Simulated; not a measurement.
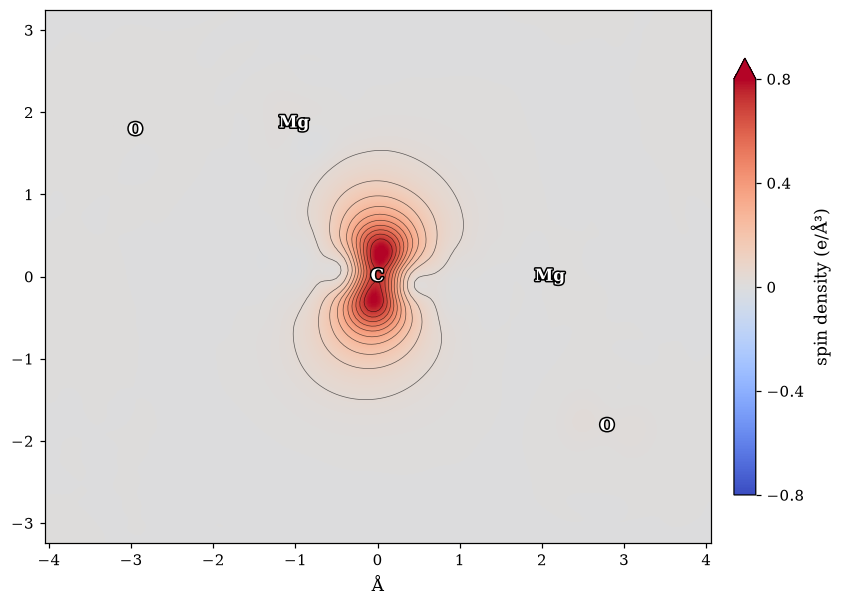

Figure 1: C on an oxygen site in MgO (48-site supercell, relaxed). Spin density (up less down): a map on a plane through the defect site (centre) and two of its neighbours; periodic copies of the defect may show near the edges.

Host space group P6_3mc; k mesh 2×2×2, Gaussian smearing of 0.05 eV; spin-polarised. The host cell comes from a database of computed structures, not from a measurement. Periodic copies of the defect are only 7.6 Å apart, so its states may overlap. The defect started at one place with small seeded moments; other sites and spin states weren't tried.

All numbers below come from DFT PBE, scalar-relativistic, plane waves, PAW.

In a PAW calculation such maps are meaningful between the atoms, not at the nuclei.

Q: What does the spin density show?

A: The supercell carries 2.0 μB.
- The unpaired spin is localised: over 95 % of it stands above the even share that like atoms far from the site hold, and about 85 % lies on the five atoms within 2.2 Å of the site, out of 48. The largest shares are on the C atom at the site (80 %).
- Shares are sums over atomic cells sized by the Bader volumes, so neighbours' cells catch the tails of the central atom's orbitals, and their own moments can be near zero or opposite.

Run times: 2.8 min (neutral defect) and 7 s (perfect supercell), on 4 threads of Arm Neoverse V2, with other jobs on the host.
